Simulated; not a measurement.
**Run report: Al$_{15}$GeO$_{24}$ (charge −1), field-gradient calculation (part 3 of 3)**

Continued. System: Al$_{15}$GeO$_{24}$ (defect cell, 40 atoms in the cell, total charge −1). Method: DFT, PBE, plane waves, PAW, spin-polarised; cutoff 420 eV, 3×3×3 k-mesh, Fermi–Dirac smearing of 0.01 eV, collinear spins. The structure derives from an entry of the Crystallography Open Database.

## Output, continued
```
  k-point 1 ↑: bands = ["-12.5279", "-12.5267", "-12.2367", "-12.2113", "-12.2111", "-11.1050", "-10.5942", "-9.9760", "-9.9304", "-9.5956", "-9.5324", "-9.3563", "-9.3374", "-9.1455", "-9.1127", "-9.0876", "-8.9821", "-8.9544", "-8.8803", "-8.7456", "-8.7012", "-8.6465", "-8.5257", "-8.4724", "-8.4231", "-8.3675", "-8.3053", "-7.9624", "-7.8977", "0.8770", "1.4992", "1.7395", "1.8731", "1.9952", "2.0257", "2.2462", "2.2918", "2.3524", "2.6044", "2.8703", "2.9505", "2.9843", "3.0573", "3.1058", "3.1259", "3.1771", "3.4038", "3.5413", "3.7567", "3.7925", "3.9123", "3.9532", "4.0204", "4.3627", "4.4310", "4.4538", "4.5799", "4.6344", "4.9413", "5.0866", "5.1987", "5.3845", "5.4215", "5.5303", "5.5849", "5.7416", "5.7627", "5.7879", "5.8819", "6.1201", "6.1300", "6.1666", "6.2532", "6.2896", "6.3161", "6.4214", "6.5669", "6.5948", "6.6755", "6.6990", "6.7178", "6.7726", "6.8153", "6.9113", "6.9836", "7.0865", "7.1008", "7.1885", "7.2069", "7.2401", "7.2672", "7.3065", "7.3721", "7.3961", "7.5587", "7.5734", "7.6480", "7.7023", "7.7317", "7.8807", "7.9822", "14.4252", "15.6378", "16.6520", "17.5021", "17.6245", "17.7422", "17.8068", "17.8402", "17.9138", "17.9496", "18.0171", "18.0675", "18.1208", "18.1773", "18.3375", "18.4604", "18.6906", "18.8366", "18.9089", "19.0140", "19.0785", "19.1490", "19.3965", "19.5001", "19.5398", "19.6666", "19.6759", "19.8255", "20.1130", "20.1996", "20.4739", "20.7134", "20.8570", "21.0566", "21.1166", "21.1664", "21.2618", "21.2748", "21.3428", "21.3662", "21.4146", "21.4602"]
  k-point 2 ↑: bands = ["-12.5273", "-12.5259", "-12.2371", "-12.2114", "-12.2111", "-10.9466", "-10.4275", "-10.3673", "-10.0480", "-9.8280", "-9.4765", "-9.3886", "-9.2659", "-9.2326", "-9.0391", "-9.0311", "-8.9301", "-8.8777", "-8.8246", "-8.7633", "-8.6029", "-8.5467", "-8.5315", "-8.4655", "-8.4134", "-8.3852", "-8.2995", "-7.9922", "-7.9132", "0.9587", "1.7020", "1.7288", "1.7841", "1.8956", "2.0210", "2.0650", "2.1680", "2.3388", "2.4200", "2.5193", "2.8350", "2.9367", "2.9574", "3.0057", "3.1340", "3.1592", "3.6556", "3.6913", "3.7623", "3.8677", "3.8838", "4.1128", "4.1974", "4.3160", "4.6514", "4.8182", "4.9093", "4.9850", "5.0739", "5.0825", "5.1192", "5.1769", "5.3874", "5.4812", "5.5723", "5.5997", "5.6689", "5.7371", "5.8309", "5.9081", "6.2101", "6.2676", "6.3302", "6.3484", "6.3949", "6.4459", "6.5022", "6.5476", "6.5669", "6.6155", "6.6729", "6.7294", "6.7789", "6.9075", "6.9465", "6.9680", "7.0450", "7.1088", "7.1800", "7.2847", "7.3168", "7.3328", "7.3944", "7.4234", "7.5147", "7.6331", "7.6902", "7.7481", "7.7872", "7.8405", "7.8830", "14.7218", "15.8094", "16.8039", "16.9851", "17.3703", "17.4686", "17.5557", "17.6326", "17.8391", "17.9631", "18.0207", "18.1565", "18.2101", "18.3589", "18.5013", "18.5615", "18.6075", "18.7021", "18.7382", "18.9932", "19.1485", "19.3369", "19.4835", "19.5740", "19.8011", "20.0540", "20.0970", "20.2235", "20.3813", "20.4992", "20.6144", "20.6494", "20.7317", "20.7735", "20.8651", "20.9119", "20.9808", "21.1812", "21.2881", "21.3317", "21.3932", "21.4714"]
  k-point 5 ↓: bands = ["-12.5260", "-12.5259", "-12.2373", "-12.2113", "-12.2112", "-10.7324", "-10.3745", "-10.2775", "-10.2296", "-9.9690", "-9.8255", "-9.7637", "-9.4418", "-8.8884", "-8.8618", "-8.8398", "-8.7788", "-8.7623", "-8.7303", "-8.6759", "-8.6482", "-8.5715", "-8.5522", "-8.5266", "-8.4307", "-8.3917", "-8.3332", "-7.9835", "-7.9623", "0.8884", "1.4719", "1.6896", "1.7707", "1.8041", "1.8722", "2.0079", "2.1255", "2.3882", "2.5052", "2.5521", "2.7854", "2.8652", "2.9590", "2.9955", "3.4474", "3.6461", "3.7433", "3.8246", "3.8798", "3.9505", "3.9895", "4.1108", "4.1515", "4.1736", "4.5604", "4.6220", "4.7350", "4.8028", "4.8370", "4.9241", "5.1147", "5.5625", "5.5843", "5.6389", "5.6641", "5.6947", "5.7608", "5.8004", "5.9239", "5.9521", "6.0578", "6.0897", "6.1439", "6.1686", "6.2555", "6.3103", "6.5288", "6.5420", "6.5719", "6.6333", "6.6829", "6.7139", "6.7627", "6.7738", "6.8559", "7.1163", "7.1321", "7.1448", "7.2067", "7.2600", "7.2766", "7.4147", "7.4617", "7.5105", "7.5798", "7.6263", "7.6763", "7.7087", "7.7676", "7.8541", "7.8826", "14.9083", "16.2260", "16.7592", "16.9839", "17.0947", "17.2964", "17.5396", "17.6431", "17.7522", "17.7750", "17.9072", "17.9956", "18.0641", "18.3987", "18.5821", "18.7024", "18.8320", "18.8750", "18.9935", "19.1215", "19.1733", "19.3502", "19.5425", "19.7048", "19.8481", "19.9460", "20.0468", "20.1865", "20.2771", "20.3269", "20.3940", "20.4751", "20.6688", "20.7440", "20.8024", "21.0544", "21.1593", "21.2023", "21.2681", "21.3342", "21.3781", "21.4532"]
--- Löwdin populations: 40 sites ---
  site symbol       q [e]    m [muB]
     0     Ge     12.9191    -0.0000
     1     Al      1.7382     0.0000
     2     Al      1.7382     0.0000
     3     Al      1.7382     0.0000
     4     Al      1.7429    -0.0000
     5     Al      1.7480     0.0000
     6     Al      1.7480     0.0000
     7     Al      1.7480     0.0000
     8     Al      1.7362     0.0000
     9     Al      1.7394    -0.0000
    10     Al      1.7394    -0.0000
    11     Al      1.7394    -0.0000
    12     Al      1.7350     0.0000
    13     Al      1.7667     0.0000
    14     Al      1.7667     0.0000
    15     Al      1.7667     0.0000
    16      O      6.8107     0.0000
    17      O      6.8099     0.0000
    18      O      6.7968     0.0000
    19      O      6.8116     0.0000
    20      O      6.8107     0.0000
    21      O      6.7968     0.0000
    22      O      6.8116     0.0000
    23      O      6.8099     0.0000
    24      O      6.8107     0.0000
    25      O      6.8116     0.0000
    26      O      6.8099     0.0000
    27      O      6.7968     0.0000
    28      O      6.7848     0.0000
    29      O      6.8106     0.0000
    30      O      6.8103     0.0000
    31      O      6.8113     0.0000
    32      O      6.7848     0.0000
    33      O      6.8103     0.0000
    34      O      6.8113     0.0000
    35      O      6.8106     0.0000
    36      O      6.7848     0.0000
    37      O      6.8113     0.0000
    38      O      6.8106     0.0000
    39      O      6.8103     0.0000
  spilling = 0.007610 (of n_electrons = 204.000000)
```

## File populations.tsv
```
# site	symbol	l	j	q_up	q_dn
# orbitals = lowdin
# n_electrons = 204.000000
# spilling = 0.007610
0	Ge	0_4S	-	0.717685	0.717686
0	Ge	1_4P	-	0.743824	0.743825
0	Ge	2_3D	-	4.998049	4.998049
1	Al	0_3S	-	0.246547	0.246547
1	Al	1_3P	-	0.622542	0.622542
2	Al	0_3S	-	0.246547	0.246547
2	Al	1_3P	-	0.622542	0.622542
3	Al	0_3S	-	0.246547	0.246547
3	Al	1_3P	-	0.622542	0.622542
4	Al	0_3S	-	0.248303	0.248303
4	Al	1_3P	-	0.623127	0.623127
5	Al	0_3S	-	0.249285	0.249285
5	Al	1_3P	-	0.624696	0.624696
6	Al	0_3S	-	0.249285	0.249285
6	Al	1_3P	-	0.624696	0.624696
7	Al	0_3S	-	0.249285	0.249285
7	Al	1_3P	-	0.624696	0.624696
8	Al	0_3S	-	0.247444	0.247444
8	Al	1_3P	-	0.620681	0.620681
9	Al	0_3S	-	0.248479	0.248479
9	Al	1_3P	-	0.621217	0.621217
10	Al	0_3S	-	0.248479	0.248479
10	Al	1_3P	-	0.621217	0.621217
11	Al	0_3S	-	0.248479	0.248479
11	Al	1_3P	-	0.621217	0.621217
12	Al	0_3S	-	0.246329	0.246329
12	Al	1_3P	-	0.621190	0.621190
13	Al	0_3S	-	0.253176	0.253176
13	Al	1_3P	-	0.630151	0.630151
14	Al	0_3S	-	0.253176	0.253176
14	Al	1_3P	-	0.630151	0.630151
15	Al	0_3S	-	0.253176	0.253176
15	Al	1_3P	-	0.630151	0.630151
16	O	0_2S	-	0.810194	0.810194
16	O	1_2P	-	2.595159	2.595159
17	O	0_2S	-	0.809750	0.809750
17	O	1_2P	-	2.595179	2.595179
18	O	0_2S	-	0.824450	0.824450
18	O	1_2P	-	2.573926	2.573926
19	O	0_2S	-	0.811472	0.811472
19	O	1_2P	-	2.594325	2.594325
20	O	0_2S	-	0.810194	0.810194
20	O	1_2P	-	2.595159	2.595159
21	O	0_2S	-	0.824450	0.824450
21	O	1_2P	-	2.573926	2.573926
22	O	0_2S	-	0.811472	0.811472
22	O	1_2P	-	2.594325	2.594325
23	O	0_2S	-	0.809750	0.809750
23	O	1_2P	-	2.595179	2.595179
24	O	0_2S	-	0.810194	0.810194
24	O	1_2P	-	2.595159	2.595159
25	O	0_2S	-	0.811472	0.811472
25	O	1_2P	-	2.594325	2.594325
26	O	0_2S	-	0.809750	0.809750
26	O	1_2P	-	2.595179	2.595179
27	O	0_2S	-	0.824450	0.824450
27	O	1_2P	-	2.573926	2.573926
28	O	0_2S	-	0.830898	0.830898
28	O	1_2P	-	2.561492	2.561492
29	O	0_2S	-	0.811706	0.811706
29	O	1_2P	-	2.593612	2.593612
30	O	0_2S	-	0.810289	0.810289
30	O	1_2P	-	2.594856	2.594856
31	O	0_2S	-	0.810935	0.810935
31	O	1_2P	-	2.594715	2.594715
32	O	0_2S	-	0.830898	0.830898
32	O	1_2P	-	2.561492	2.561492
33	O	0_2S	-	0.810289	0.810289
33	O	1_2P	-	2.594856	2.594856
34	O	0_2S	-	0.810935	0.810935
34	O	1_2P	-	2.594715	2.594715
35	O	0_2S	-	0.811706	0.811706
35	O	1_2P	-	2.593612	2.593612
36	O	0_2S	-	0.830898	0.830898
36	O	1_2P	-	2.561492	2.561492
37	O	0_2S	-	0.810935	0.810935
37	O	1_2P	-	2.594715	2.594715
38	O	0_2S	-	0.811706	0.811706
38	O	1_2P	-	2.593612	2.593612
39	O	0_2S	-	0.810289	0.810289
39	O	1_2P	-	2.594856	2.594856
```

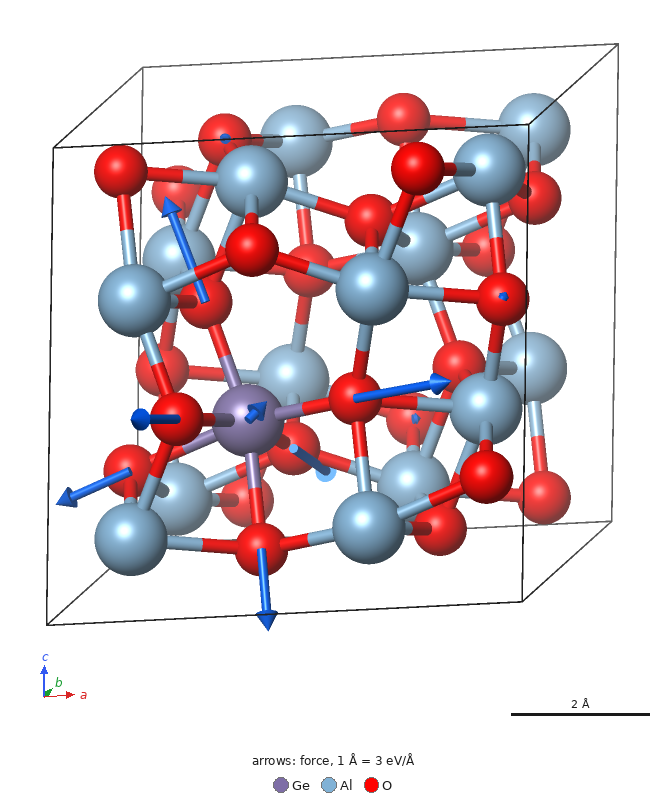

Forces on the atoms as blue arrows (ball-and-stick view of the cell of the calculation, seen slightly off an axis); the smallest are left out. The largest act on O29, O33, O37 (5.02 eV/Å); O19, O22, O28 (3.77 eV/Å). Atoms are counted from 1 in the order of the input and aren't labelled in the picture. The geometry is not a stationary point of this energy.

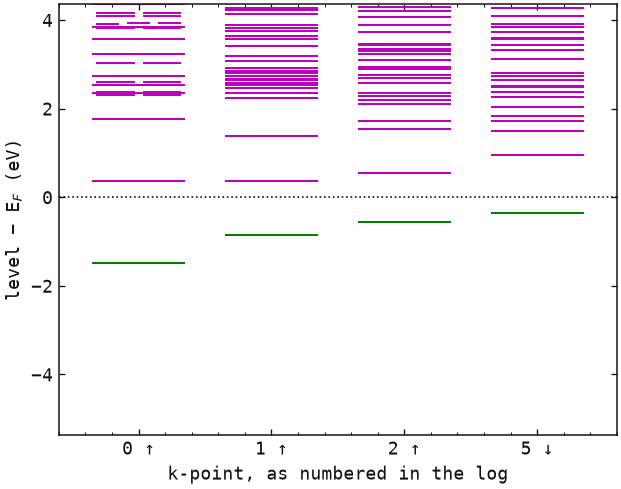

Kohn–Sham levels near the Fermi level (dotted) at the few k-points that the log prints; levels within 0.02 eV of each other stand side by side. Among these points the highest filled and lowest empty levels are 0.72 eV apart, which is the gap on the mesh.

## Key numbers

| quantity | value |
| --- | --- |
| outcome | converged |
| electrons treated | 204 |
| free energy | −26013.5610 eV |
| Fermi energy | 15.271 eV |
| gap on the k-point mesh | 0.72 eV |
| net moment of the cell | 0.00 μB |
| integrated absolute moment | 0.00 μB |
| pressure | 16.69 GPa |
| field gradient V_zz (10²¹ V/m²) | Ge 1.58, Al 0.58, Al 0.58, Al 0.58, Al 0.54, Al 0.65, Al 0.65, Al 0.65 (the first 8 of 40 sites) |
| largest force (length of the vector) | 5.023 eV/Å |
| wall time | 2.6 min |
| peak memory | 0.94 GiB |

Settings noted for this run: total_charge = -1. The program warns: starting moments were lost or changed.

Hardware used: one thread of Arm Neoverse V1. The host was shared, and the program was a development build.
